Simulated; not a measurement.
# SiRu: what the fields show

The calculation's input:

```
crystal:
  lattice:
    - [2.9354367128, 0.0, 0.0]
    - [0.0, 2.9354367128, 0.0]
    - [0.0, 0.0, 2.9354367128]
  atoms:
    - { symbol: Ru, position: [0.0, 0.0, 0.0] }
    - { symbol: Si, position: [0.5, 0.5, 0.5] }
hamiltonian:
  xc: pbe
  pseudopotentials: { kind: paw }
kpoints:
  mp_grid: { grid: [9, 9, 9] }
scf:
  occupations: { method: fermi_dirac, width: 0.05 }
output:
  forces: true
  stress: true
  eigenvalues: true
  write_density: true
  write_potential: true
  elf: true
  volumetric_format: npy
```

Command:

```sh
dft run input.yaml --threads 1 --pin off --max-ram 2560MiB --backend cpu --events-out ev --progress --plain --runs-dir out
```

Below, planes, directions and counts refer to the conventional cell (a = 2.94 Å, b = 2.94 Å, c = 2.94 Å, α = 90.00°, β = 90.00°, γ = 90.00°).

Space group Pm-3m; a cell that goes back to a database of computed crystals (as listed there, or changed since), not necessarily the ambient phase.

Method: Kohn-Sham DFT of a periodic cell, PBE, built-in PAW.

Core electrons are frozen (PAW), and the valence fields are smoothed inside the atomic spheres.

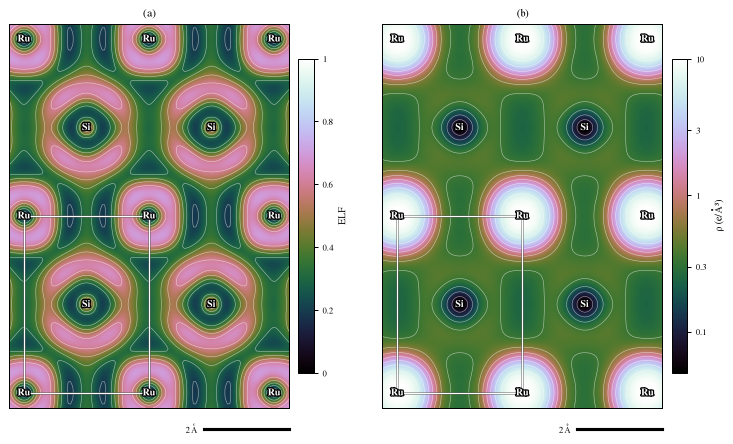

Figure 1. (a) electron localisation function; (b) valence charge density (pseudo) on the (101̄) plane of the conventional cell.

**Describe what can be read from this map.**

Atoms in the plane: Ru and Si. Si–Ru (2.54 Å): ρ is about 0.44 e/Å³ halfway; the ELF peaks at about 0.65 in the valence shell of Si, 0.9 Å from its nucleus, and is about 0.40 at the midpoint. Between the atoms the lowest density in this plane is 0.24 e/Å³. The features right at Ru lie inside the PAW spheres, where the map follows smoothed inner orbitals and isn't to be read closely.

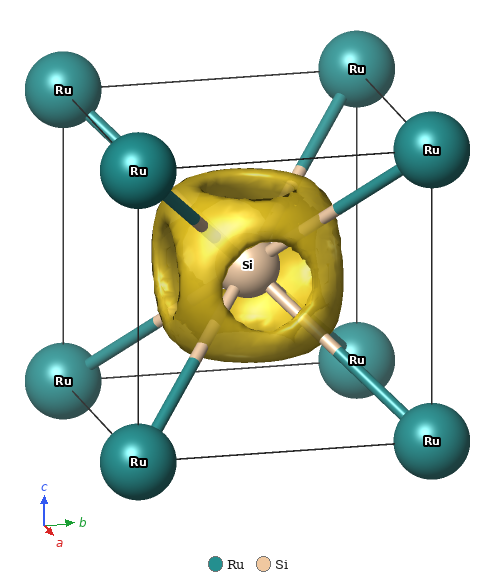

Figure 2. Isosurface of the electron localisation function at 0.6 (yellow), seen slightly off an axis. Core shells and regions of very low density are left out. Sticks mark near contacts.

**Where are the electrons localised?**

At this value the surface marks out one region wrapped around Si (its valence shell), counted in one cell of 2 atoms. Any copies at cell faces, edges or corners count once.

**Does the calculation give a band gap?**

It is metallic or semimetallic at this level of theory: no gap opens.

Run time: a run of the PBE single point behind this (2 atoms in its input) took 1.1 s on one thread of Intel Xeon at 2.3 GHz, with a peak memory of 0.31 GiB. The host was shared with other jobs. The program was a development build.
